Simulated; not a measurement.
# Ga₁₆NO₂₃ (cell with a defect): what the fields show

```
CELL_PARAMETERS angstrom
4.82471 -1.54176 5.71919
6.22743 4.62527 0.01149
-1.40272 6.16703 5.70769
ATOMIC_POSITIONS crystal
Ga 0.71512 0.46594 0.07979
Ga 0.96371 0.21508 0.83030
Ga 0.46497 0.71546 0.32940
Ga 0.20864 0.96878 0.57570
Ga 0.03557 0.78554 0.17026
Ga 0.28578 0.53470 0.92060
Ga 0.78604 0.03604 0.41935
Ga 0.53640 0.28666 0.66961
Ga 0.90099 0.41747 0.41097
Ga 0.14959 0.16851 0.16236
Ga 0.65448 0.66641 0.66044
Ga 0.40022 0.92003 0.91425
Ga 0.84920 0.83309 0.83805
Ga 0.09985 0.58325 0.58685
Ga 0.59926 0.08448 0.08736
Ga 0.34891 0.33526 0.33603
N 0.42316 0.89513 0.68478
O 0.67916 0.64918 0.42901
O 0.17443 0.15321 0.93318
O 0.92764 0.40199 0.18045
O 0.32368 0.34759 0.56860
O 0.57130 0.09909 0.32056
O 0.07464 0.60102 0.81701
O 0.82306 0.85167 0.06855
O 0.66669 0.68432 0.90388
O 0.91251 0.43565 0.65162
O 0.41235 0.93600 0.15139
O 0.15957 0.18793 0.39907
O 0.08847 0.56522 0.34783
O 0.33856 0.31531 0.09836
O 0.83907 0.81641 0.59713
O 0.58799 0.06740 0.84788
O 0.75011 0.24344 0.50478
O 0.99996 0.99327 0.25538
O 0.50069 0.49294 0.75629
O 0.25086 0.74180 0.00645
O 0.99492 0.01066 0.74233
O 0.24726 0.75872 0.49078
O 0.74877 0.25875 0.99456
O 0.49971 0.50821 0.24375
```

Spin-polarised.

All numbers below come from DFT PBE, scalar-relativistic, plane waves, PAW.

In a PAW calculation such maps are meaningful between the atoms, not at the nuclei.

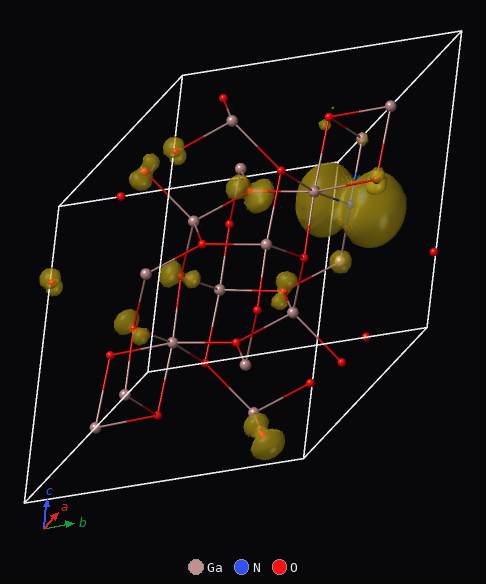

Figure 1. Isosurfaces of the spin density (up minus down) at +0.015 (yellow) and −0.015 e/Å³ (cyan), seen at an oblique angle. Sticks mark near contacts.

Where is the spin, and how is it ordered?

The spin density sits on N: +0.6 μB in one cell of 40 atoms: a single local moment. The cell of the calculation (40 atoms) carries 1.0 μB of net spin moment.

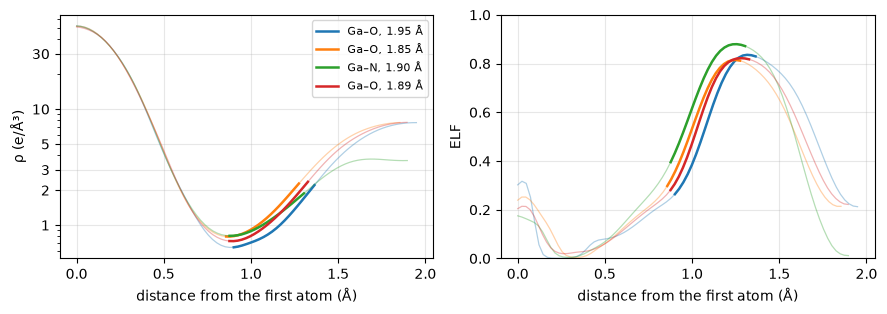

Figure 2. Valence pseudo-density and electron localisation function along straight lines between neighbouring atoms. Thin, pale parts lie inside the atomic spheres.

Compare the contacts.

Ga–O (1.95 Å): ρ is about 0.69 e/Å³ halfway; the ELF peaks at about 0.85 in the valence shell of O, 0.6 Å from its nucleus, and is about 0.35 at the midpoint.
Ga–O (1.85 Å): ρ is about 0.82 e/Å³ halfway; the ELF peaks at about 0.80 in the valence shell of O, 0.6 Å from its nucleus, and is about 0.40 at the midpoint.
Ga–N (1.90 Å): ρ is about 0.83 e/Å³ halfway; the ELF peaks at about 0.90 in the valence shell of N, 0.6 Å from its nucleus, and is about 0.50 at the midpoint.
Ga–O (1.89 Å): ρ is about 0.75 e/Å³ halfway; the ELF peaks at about 0.80 in the valence shell of O, 0.6 Å from its nucleus, and is about 0.35 at the midpoint.

Metal or insulator at this level of theory?

It is gapped, with a Kohn–Sham gap of 1.4 eV on the k-point mesh, an upper bound to the gap of this method.

The PBE relaxation behind this (40 atoms in its input) took 2.9 min of wall time on 8 threads of Intel Xeon at 2.5 GHz (Skylake/Cascade Lake), with a peak memory of 3.6 GiB. Command: `dft run input.yaml --threads 8 --pin off --max-ram 22528MiB --backend cpu --events-out ev --progress --plain --runs-dir out`. The host was shared with other jobs. The program was a development build.
